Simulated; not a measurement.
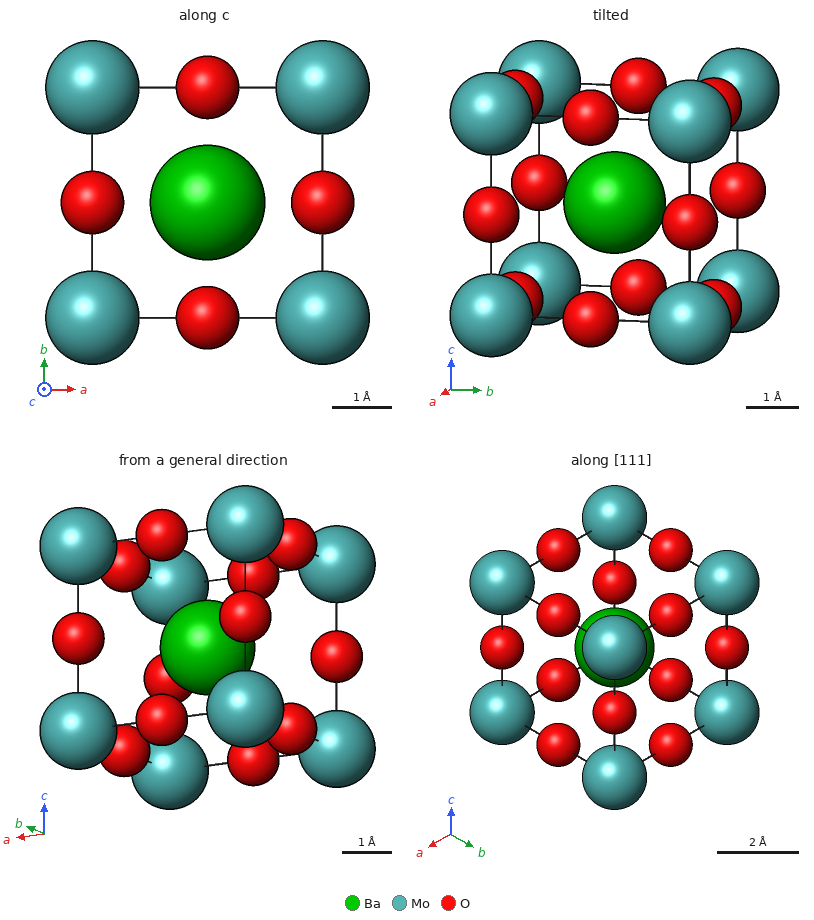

Shown here is a spheres-only view of the crystal, taken along the c axis, slightly off an axis, from a general direction and along [111]. The edges of the conventional unit cell are marked.

> Count the atoms and give the formula.

BaMoO3. The cell holds 1 Ba, 1 Mo, 3 O, counting shared atoms by their share.

> Identify the space group.

Pm-3m (No. 221), with Ba on 1b, Mo on 1a and O on 3d.

> Structure type?

Cubic perovskite.

The starting point was a structure listed in the Materials Project. Earlier steps of the study may have refined or changed the cell and positions. A calculation with the program used it as input.

At this level of theory the cell isn't at rest (compressed, at 17 GPa), so its distances can differ from those at equilibrium, the more so the softer the solid.

Cost: the PBE single point behind this (5 atoms in its input) took 2.9 s of wall time on one thread (processor not recorded). The program was a development build.
